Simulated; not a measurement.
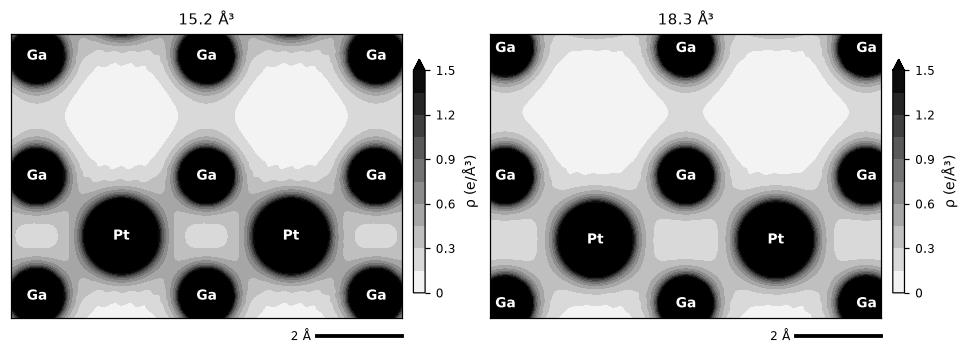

Ga$_{2}$Pt. The valence pseudo-density of cells scaled evenly to different volumes (given per atom above each panel), on the (011̄) plane of each (indices in the axes of the cell below), at one length scale and on one colour scale.

Computed with an electronic-structure code, DFT PBEsol, scalar-relativistic, plane waves, PAW.

In a PAW calculation such maps are meaningful between the atoms, not at the nuclei.

The largest cell:

```
Ga Pt
1.0
     0.00000    3.01777    3.01777
     3.01777    0.00000    3.01777
     3.01777    3.01777    0.00000
Ga Pt
2 1
Direct
  0.25000 0.25000 0.25000
  0.75000 0.75000 0.75000
  0.00000 0.00000 0.00000
```

| volume (Å³/atom) | Ga–Pt contact in the plane (Å) | ρ at its midpoint (e/Å³) | pressure (GPa) | 
| --- | --- | --- | --- |
| 15.21 | 2.456 | 0.535 | 23.5 | 
| 17.28 | 2.563 | ? | ? | 
| 18.32 | 2.613 | 0.406 | −6.5 | 

Q: Estimate the missing row, and compare with the calculation.

A: Over the known rows ln ρ falls by 1.76 per Å of Ga–Pt distance (the line through the two), which gives 0.443 e/Å³ at 2.563 Å; the calculation gives 0.443 e/Å³. For the pressure, a straight line in volume between the neighbouring rows gives 3.5 GPa; the calculation gives 0.0, lower because pressure rises ever faster on compression.

Wall times with 3 atoms in the input: PBEsol single point (2 runs), 6.2 to 6.6 s each; PBEsol cell relaxation, 21 s. They ran on one thread of Arm Neoverse V1. Launch command: `dft run input.yaml --threads 1 --pin off --max-ram 2560MiB --backend cpu --events-out ev --progress --plain --runs-dir out`. This isn't a like-for-like benchmark. The hosts were shared, so the times are rough. The program was a development build.
